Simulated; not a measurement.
System: ThSi$_{2}$.

```
Th Si
1.0
     0.00000    4.12600    0.00000
    -4.12600    0.00000    0.00000
     2.06300   -2.06300    7.17300
Th Si
2 4
Direct
  0.73827 0.25331 0.49765
  0.00106 0.00240 0.00210
  0.57090 0.59197 0.16669
  0.32543 0.83564 0.67044
  0.15423 0.66495 0.32812
  0.41943 0.42988 0.82951
```

Space group P1; changed on purpose from its base cell (atoms moved at random by about 0.05 A); not relaxed (largest force 0.7 eV/Å).

The calculation used Kohn-Sham DFT of a periodic cell, PBE, built-in PAW.

What can the converged valence pseudo-density and electron localisation function tell about the bonding?

Th–Si (3.16 Å): the density is about 0.21 e/Å³ at the midpoint; the ELF peaks at about 0.70 in the valence shell of Si, 0.9 Å from its nucleus, and drops to about 0.20 between the two atoms.

Metal or insulator at this level of theory?

It has no gap at the Fermi level at this level of theory.

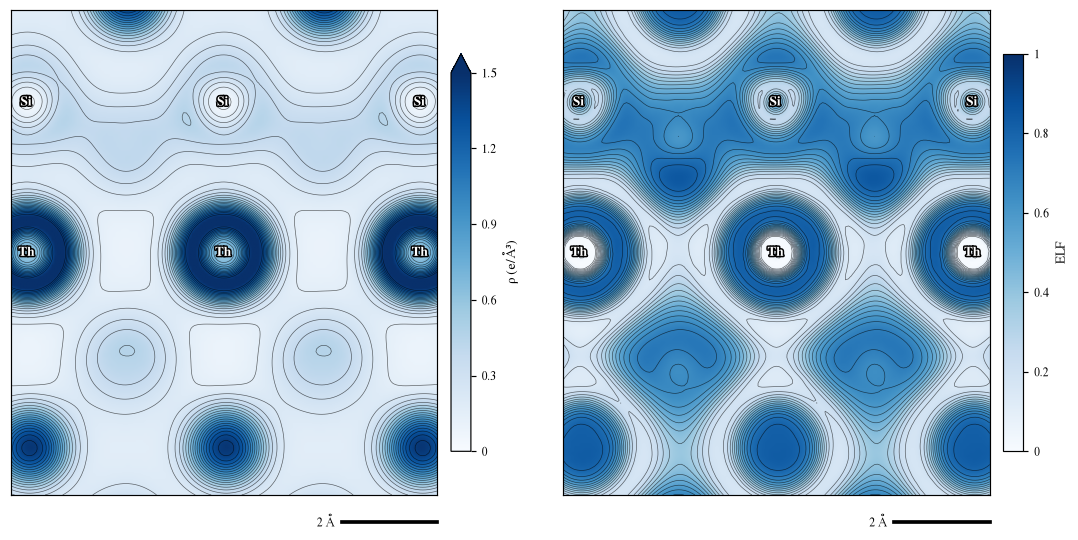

Computed valence pseudo-density and electron localisation function on the (011) plane of the conventional cell, in this order. Atoms just off the plane (Th, 0.8 Å away and Si, 0.8 Å away) can leave unmarked features too.

The density is the valence pseudo-density of a PAW calculation; it isn't the true density close to the nuclei.

The PBE single point behind this (6 atoms in its input) took 1.7 min on 2 threads of Arm Neoverse V1, with a peak memory of 1.1 GiB. The command was `dft run input.yaml --threads 2 --pin off --max-ram 5120MiB --backend cpu --events-out ev --progress --plain --runs-dir out`. The host was shared with other jobs. The program was a development build.
